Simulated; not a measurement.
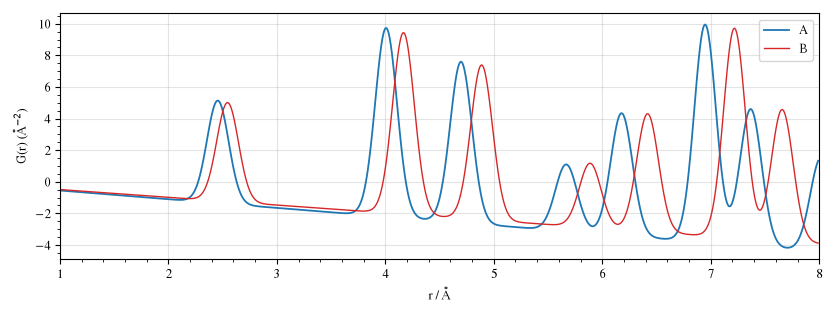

Simulated X-ray pair distribution function, G(r) = R(r)/r − 4πρ₀r, summed over the atomic distances of the structure with each pair weighted by the product of the atomic numbers (X-ray weights at Q = 0); every distance is a Gaussian of σ = 0.10 Å. Both curves are of Ge in space group Fd-3m, for two cells of different size. A: the geometry relaxed with DFT, r2SCAN, plane waves (500 eV) with PAW, scalar-relativistic; B: coordinates from a relaxation with the program, DFT, BLYP, plane waves (420 eV) with PAW, scalar-relativistic.

Question: Which cell is the larger, and by how much?

Answer: Cell B is larger: the volume of B is 12.2 % above that of A (22.81 and 25.59 Å³ per atom), a mean linear change of 3.9 %. The shortest distance is 2.456 Å in A and 2.552 Å in B.

Question: Give both cells.

Answer: Cell A: a = 5.672 Å, b = 5.672 Å, c = 5.672 Å, α = 90.00°, β = 90.00°, γ = 90.00°
Cell B: a = 5.894 Å, b = 5.894 Å, c = 5.894 Å, α = 90.00°, β = 90.00°, γ = 90.00°

Wall times with 2 atoms in the input: BLYP relaxation, 0.98 s on 4 threads; r2SCAN relaxation, 14 s on one thread. The processor wasn't recorded. Each time covers all that its run computed. The program was a development build.
